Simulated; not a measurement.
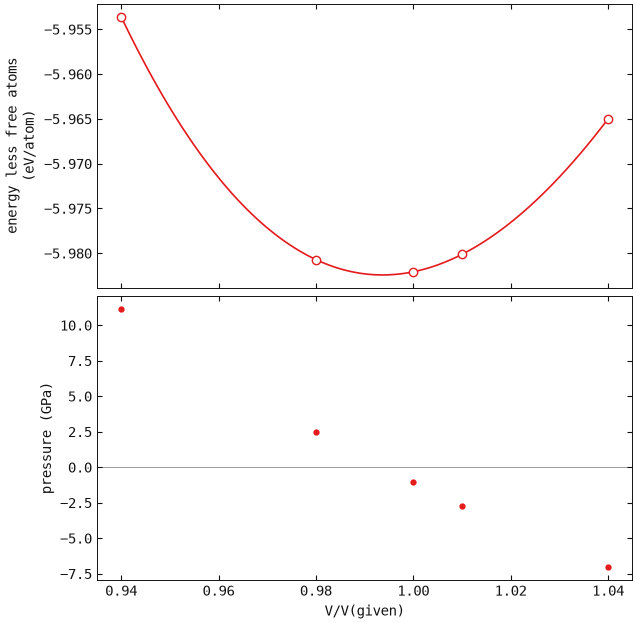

The plot gives the computed energy less free atoms and pressure against V/V(given) for InRh, space group Pm-3m (No. 221).

Cell as given: a = 3.196 Å, b = 3.196 Å, c = 3.196 Å, α = 90.00°, β = 90.00°, γ = 90.00°; 2 atoms.

Method: periodic Kohn-Sham DFT of a crystal at fixed atoms, scaled to the stated factor times the given cell; pressure positive in compression, energy less spherical unpolarised free atoms. Level: PBEsol.

| setting | value |
| --- | --- |
| method | all-electron LAPW |
| relativity | scalar |
| k mesh | 10×10×10 |
| occupations | Fermi–Dirac |
| smearing width | 0.03 eV |
| basis error target | 1 (meV/atom) |
| nucleus | Gaussian |

V(given) is 16.32 Å³/atom.

Give the values behind the plot as a table.

```json
{"V/V(given)": "0.94", "energy less free atoms (eV/atom)": "-5.9536", "pressure (GPa)": "11.1"}
{"V/V(given)": "0.98", "energy less free atoms (eV/atom)": "-5.9807", "pressure (GPa)": "2.5"}
{"V/V(given)": "1.00", "energy less free atoms (eV/atom)": "-5.9821", "pressure (GPa)": "-1.1"}
{"V/V(given)": "1.01", "energy less free atoms (eV/atom)": "-5.9801", "pressure (GPa)": "-2.7"}
{"V/V(given)": "1.04", "energy less free atoms (eV/atom)": "-5.9650", "pressure (GPa)": "-7.0"}
```

Timing: 5 timed runs behind this (inputs of 2 atoms) took 22 to 38 s of wall time each (median 22 s), on one thread of Intel Xeon Platinum 8259CL (Skylake/Cascade Lake). Launch command: `dft run input.yaml --threads 1 --pin off --max-ram 3072MiB --backend cpu --events-out ev --progress --plain --runs-dir out`. The hosts were shared with other jobs. The program was a development build.
